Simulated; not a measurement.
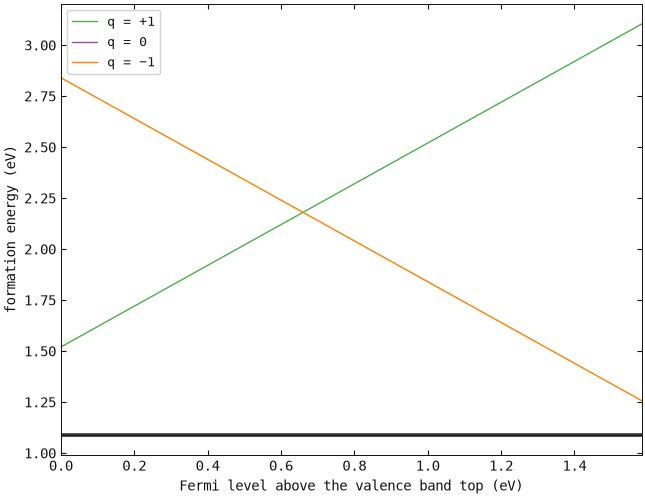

How it was computed, with an electronic-structure code: charge states of a point defect in a periodic supercell, each relaxed, energies over the elements' standard states with the Fermi level at the host's valence band top, point-charge and potential alignment terms added, no band filling term, levels over that top; plane waves with PAW datasets; energies extrapolated to zero smearing. Level: PBE, allowed.

- host atoms in supercell: 32
- wave cutoff: 420 eV
- k mesh: 2×2×2
- occupations: Gaussian
- smearing width: 0.01 eV
- k shift: (0.5, 0.5, 0.5) (mesh steps)
- start displacement: 0.05 Å
- defect kind: substitution
- removed element: P
- added element: Sb
- defect place: (0.25, 0.25, 0.25) (fraction of the host cell vector)
- host gap: 1.583 eV
- static dielectric xx yy zz: (12.85, 12.85, 12.85)

Cell as given: a = 3.893 Å, b = 3.893 Å, c = 3.893 Å, α = 60.00°, β = 60.00°, γ = 60.00°; 2 atoms.

Figure. Formation energy of each charge state against the Fermi level for substitution (removed P, added Sb) in GaP. The thick line follows the lowest charge state; the axis spans the host's computed gap.

Charge 0 is the lowest at every Fermi level in the gap, so no transition level lies inside it. The lowest state is 0 at the valence band top, 0 at mid-gap and 0 at the conduction band bottom, 1.58 eV higher. With the Fermi level at mid-gap the formation energy is 1.1 eV against the elements' standard states.

Keep in mind: charged cell in a neutralising background; coarse k mesh; fractional moment from partly filled bands; narrow smearing for a metal; potential alignment in doubt; random start near the defect, other minima possible; small supercell.

Wall time of the runs with 32 atoms in the input: PBE single point, 14 s on 4 threads of Arm Neoverse V1; PBE relaxation (3 runs), 30 s to 2 min each on 4 threads of AMD EPYC 9R45 (Zen 5). Launch command of the longest: `dft run input.yaml --threads 4 --pin off --max-ram 10240MiB --backend cpu --events-out ev --progress --plain --runs-dir out`. The times give a sense of scale, and aren't a controlled comparison. The machines were shared, and the program was a development build.
